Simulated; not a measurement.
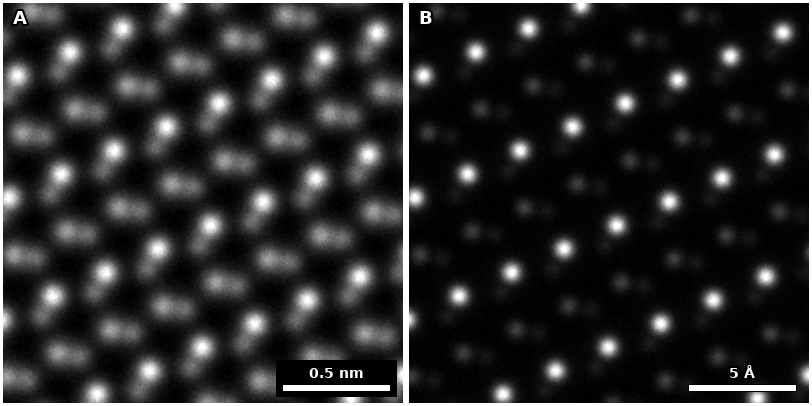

Two simulated images of the same area of AlGaN2 (P3m1, No. 156) along [100], with a probe of 0.68 Å. One is incoherent Z contrast (Z^1.7 per atom), the other the projected potential of neutral atoms blurred by the probe (iDPC-like, thin sample). Brightness is counted from the darkest point of the image. Shot noise was added. Structure used: a calculation's starting geometry.

Which panel is which, and how can one tell?

B is the Z-contrast image and A the potential image. The columns of 1 N per repeat reach about 9 % of the brightest peak (1 Ga) in B but about 42 % in A, mainly since the potential grows much more slowly with atomic number.

The PBEsol single point behind this (16 atoms in its input) needed 3 s of wall time on 4 threads (processor not recorded). The program was a development build.
